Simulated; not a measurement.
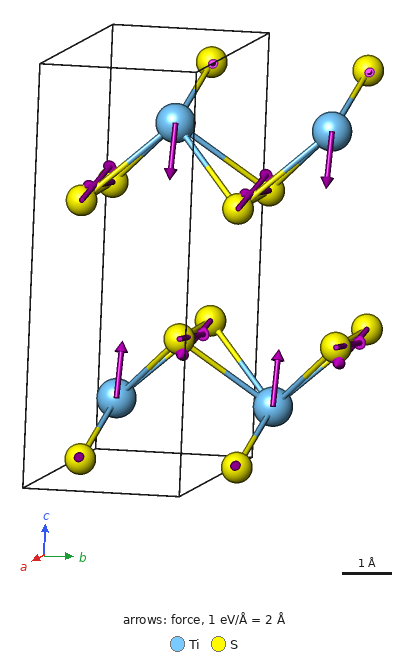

Starting geometry of crystalline TiS$_{3}$ (set up in P2_1/m) (coarse preliminary run) with the computed forces as purple arrows. A ball-and-stick model of the cell of the calculation, repeated 1 × 2 × 1 with one cell outlined, seen slightly off an axis.

Theory: DFT PBE+D3(BJ), scalar-relativistic, plane waves, PAW.

Input
```yaml
crystal:
  lattice:
    - [4.9476, 0.0, 0.0]
    - [0.0, 3.3787, 0.0]
    - [-1.15954, 0.0, 8.67071]
  atoms:
    - { symbol: Ti, position: [0.2872, 0.25, 0.151] }
    - { symbol: Ti, position: [0.7128, 0.75, 0.849] }
    - { symbol: S, position: [0.4614, 0.25, 0.6764] }
    - { symbol: S, position: [0.5386, 0.75, 0.3236] }
    - { symbol: S, position: [0.7601, 0.25, 0.0514] }
    - { symbol: S, position: [0.2399, 0.75, 0.9486] }
    - { symbol: S, position: [0.8883, 0.25, 0.673] }
    - { symbol: S, position: [0.1117, 0.75, 0.327] }
basis:
  ecutwfc: 420
kpoints:
  mp_grid: { grid: [4, 6, 4] }
hamiltonian:
  xc: pbe
  dispersion: d3bj
scf:
  occupations: { method: gaussian, width: 0.1 }
output:
  forces: true
  stress: true
  eigenvalues: true
relax:
  adjacent_minimum: "off"
  f_tol: 0.05
  max_steps: 80
  cell: { stress_tol: 0.5 }
```

Run as
```bash
dft run input.yaml --threads 2 --pin off --max-ram 5120MiB --backend cpu --events-out ev --progress --plain --runs-dir out
```

### What follows when this structure is relaxed?

It isn't relaxed: the largest force vector, on S atoms, is 1.10 eV/Å. The final displacements follow the starting forces only in part (cosine between the two patterns 0.69). Over 4 accepted moves (5 points after the start) the energy falls by 11.4 meV per atom. The largest force component goes from 1.1 to 0.0065 eV/Å. The pressure goes from −2.11 to −0.04 GPa. The SCF was repeated once at an unchanged geometry on a basis and grid sized afresh for the cell, which shifted the energy by less than 0.05 meV per atom at most. The largest moves relative to the cell, 0.043 Å, are those of S7 and S8. S7 goes along [−2 0 −1]. By element the largest moves are S 0.043 Å, Ti 0.039 Å. Cell: a 4.948 → 4.918 Å (−0.6 %), b unchanged at 3.379 Å, c 8.748 → 8.671 Å (−0.9 %), β 97.6° → 97.2°. Volume −1.4 %. Near-neighbour distances that change, for instance: S3–S7 2.116 → 2.050 Å, Ti1–S8 2.516 → 2.481 Å, Ti1–S5 2.638 → 2.609 Å, Ti1–S4 2.487 → 2.467 Å. The space group stays P2_1/m (No. 11).

A run of the PBE+D3(BJ) cell relaxation behind this (8 atoms in its input) took 48 s of wall time on 2 threads of Arm Neoverse V1, with a peak memory of 0.5 GiB. The host was shared, and the program was a development build.
